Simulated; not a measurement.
AlSb

Input file:

```
crystal:
  lattice:
    - [0.0, 3.063, 3.063]
    - [3.063, 0.0, 3.063]
    - [3.063, 3.063, 0.0]
  atoms:
    - { symbol: Al, position: [0.25, 0.25, 0.25] }
    - { symbol: Sb, position: [0.0, 0.0, 0.0] }
kpoints:
  mp_grid: { grid: [12, 12, 12] }
scf:
  occupations: { method: fermi_dirac, width: 0.1 }
hamiltonian:
  xc: r2scan
  pseudopotentials: { kind: paw }
relax:
  f_tol: 0.002
  max_steps: 80
  cell: {}
output:
  forces: true
  stress: true
  write_density: true
  write_potential: true
  elf: true
  volumetric_format: npy
```

Run with:

```sh
dft run input.yaml --threads 1 --pin off --max-ram 2560MiB --backend cpu --events-out ev --progress --plain --runs-dir out
```

Below, planes, directions and counts refer to the conventional cell (a = 6.18 Å, b = 6.18 Å, c = 6.18 Å, α = 90.00°, β = 90.00°, γ = 90.00°).

The fields are those of the relaxed geometry.

Space group F-43m.

Theory: DFT, r2SCAN, PAW with the program's default frozen-core files, scalar-relativistic; relaxation of cell and atoms.

The density is the valence pseudo-density of a PAW calculation; it isn't the true density close to the nuclei.

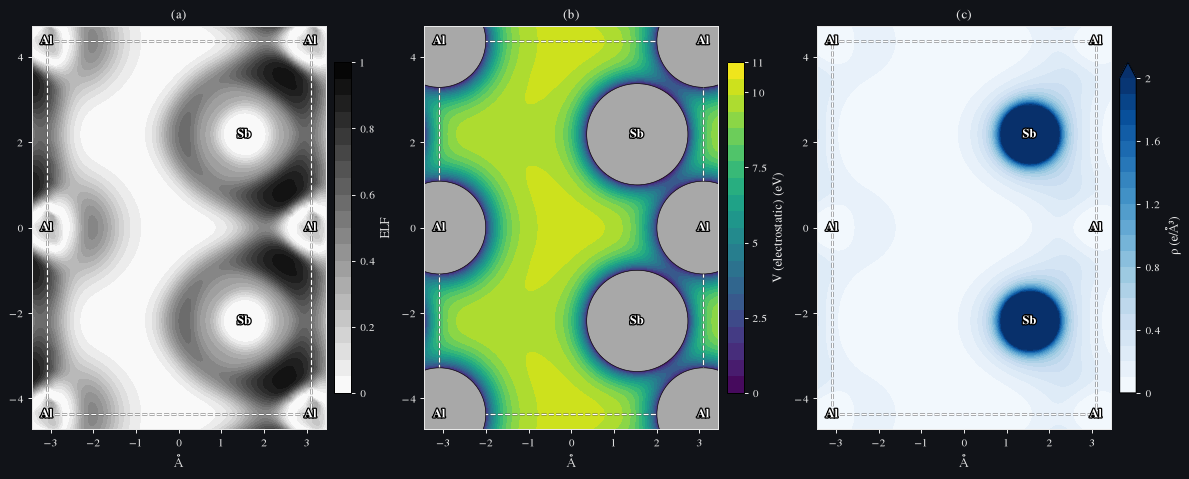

Figure 1. (a) electron localisation function; (b) electrostatic potential energy of an electron; (c) valence pseudo-density on the (011) plane of the conventional cell. Grey discs cover the atomic cores in the potential map.

Read the bonding off the picture.

The plane passes through Al and Sb nuclei.
Al–Sb (2.68 Å): ρ at the midpoint is about 0.41 e/Å³; the ELF is about 0.85 at the midpoint.
Between the atoms the lowest density in this plane is 0.01 e/Å³.
Outside the cores the potential energy rises away from the atoms and is highest about 2.7 Å from the nearest atoms; its zero is arbitrary.

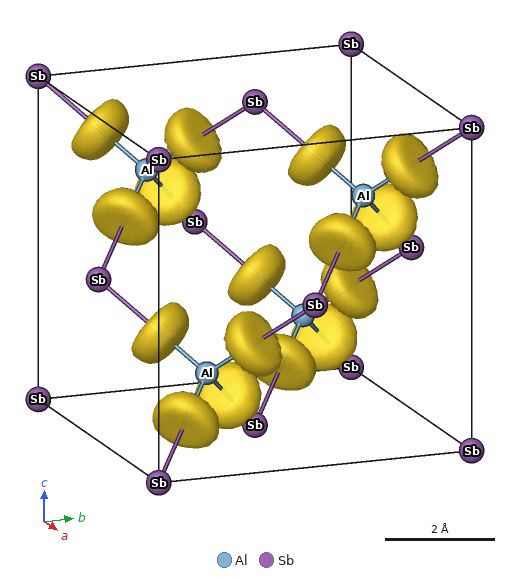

Figure 2. Isosurface of the electron localisation function at 0.8 (yellow), seen slightly off an axis. Only the valence region is drawn (cores and ρ < 0.01 e/Å³ removed). Sticks mark near contacts.

Where are the electrons localised?

The ELF exceeds this value in 16 regions between bonded Al–Sb atoms (shared pairs), counted in one cell of 8 atoms. Any copies at cell faces, edges or corners count once.

Cost: the r2SCAN relaxation behind this (2 atoms in its input) took 55 s (wall time) on one thread of Arm Neoverse V1, with a peak memory of 0.52 GiB. The host was shared with other jobs. The program was a development build.
